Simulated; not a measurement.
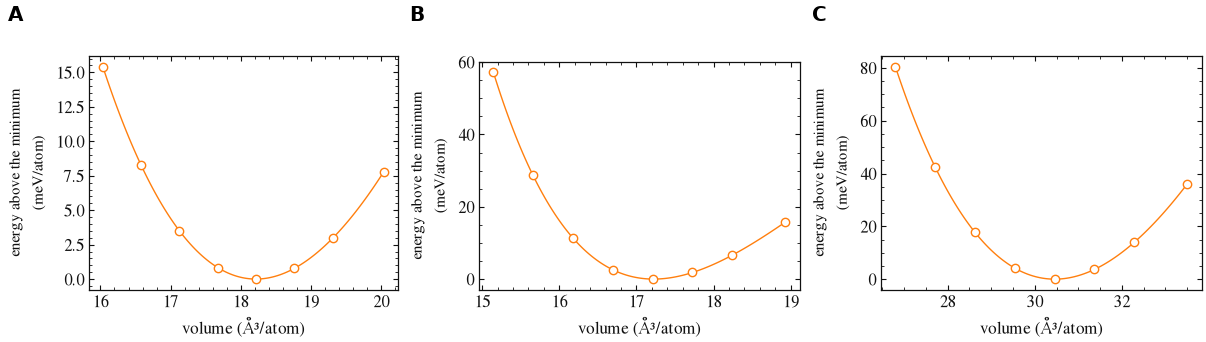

Each panel shows the energy above the minimum against volume for one of these solids: Li, Fm-3m (No. 225); MoS₂, R3m (No. 160); Pb, I4/mmm (No. 139).

Method: third-order Birch-Murnaghan fit to density functional energies at scaled volumes of the given relaxed cell, shape and atoms relaxed at each volume (as far as symmetry leaves them free); energies count from the fitted minimum; plane waves with PAW datasets, Γ-centred k mesh. Level: PBE with D3(BJ), no spin polarisation.

**Match the panels to the solids.**

A is Li (energy above the minimum from 0.0 meV/atom to 15.4 meV/atom, V0 18.22 Å³/atom, B0 15.7 GPa); B is MoS₂ (energy above the minimum from −0.1 meV/atom to 57.2 meV/atom, V0 17.22 Å³/atom, B0 44.7 GPa); C is Pb (energy above the minimum from 0.0 meV/atom to 80.5 meV/atom, V0 30.46 Å³/atom, B0 45.8 GPa).

For MoS₂, limits of the calculation: a crossing between the sampled k points may be missed; pressure derivative unusual.

For Pb, limits of the calculation: structure snapped to symmetry.

Timing: 24 of the runs behind this took 1.2 s to 6.7 min of wall time each (median 53 s), on one thread of Arm Neoverse V1 or Arm Neoverse V2. The hosts were shared with other jobs. The program was a development build.
